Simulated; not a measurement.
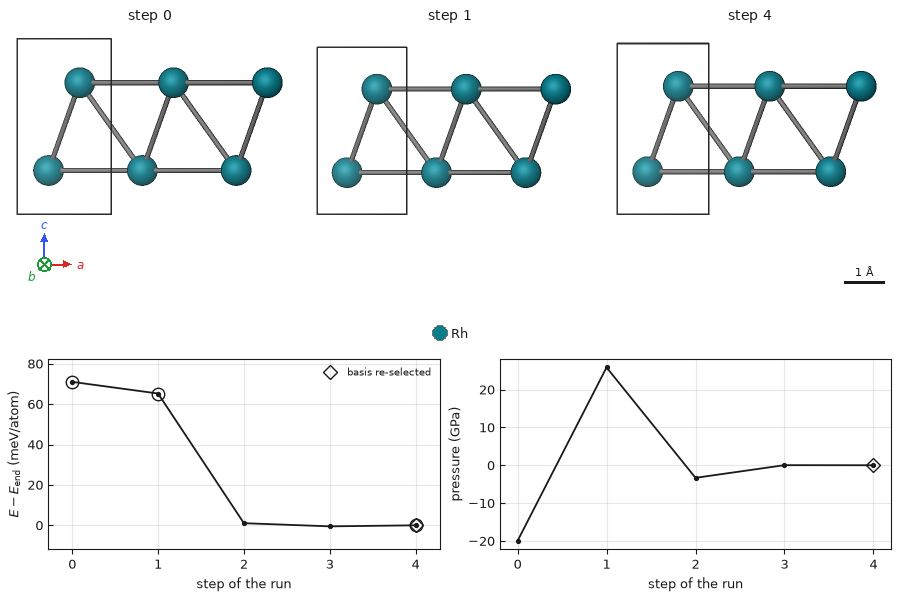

Frames of a relaxation of a crystal of Rh (set up in P6_3/mmc) (coarse preliminary run), marked on the history of the run. Style: ball-and-stick. Shown: the cell of the calculation, repeated 3 × 1 × 1 with one cell outlined, along the b axis.

Computed with DFT LDA, scalar-relativistic, plane waves, PAW. (plane-wave cutoff 420 eV; k-point mesh 12 × 12 × 4; occupations gaussian; smearing width 0.1 eV; no spin polarisation; cell and atoms relaxed; force threshold 0.05 eV/Å; at most 80 steps)

Question: What happens along the run?

Answer: The energy falls by 71.0 meV per atom in 3 accepted moves (4 points after the start). All forces vanish by symmetry, so only the cell relaxes. The pressure goes from −19.93 to 0.03 GPa. The SCF was repeated once at an unchanged geometry on a basis and grid sized afresh for the cell, which shifted the energy by 0.5 meV per atom at most. The atoms keep their places relative to the cell (all moves are under 0.005 Å). The drawn cell changes as follows: a = b 2.731 → 2.664 Å (−2.4 %), c 4.428 → 4.309 Å (−2.7 %); the volume changes by −7.4 %. Among the contacts that change: Rh–Rh 2.718 → 2.647 Å, Rh–Rh 2.731 → 2.664 Å. The space group stays P6_3/mmc (No. 194). The run took 5 s on 2 threads of Arm Neoverse V1, with other jobs on the host, peak memory 0.3 GiB. Energy changes below include the shifts from bases selected anew. From step 0 to 1: volume −13.5 %, energy −5.8 meV per atom. From step 1 to 4: volume +7.1 %, energy −65.3 meV per atom.
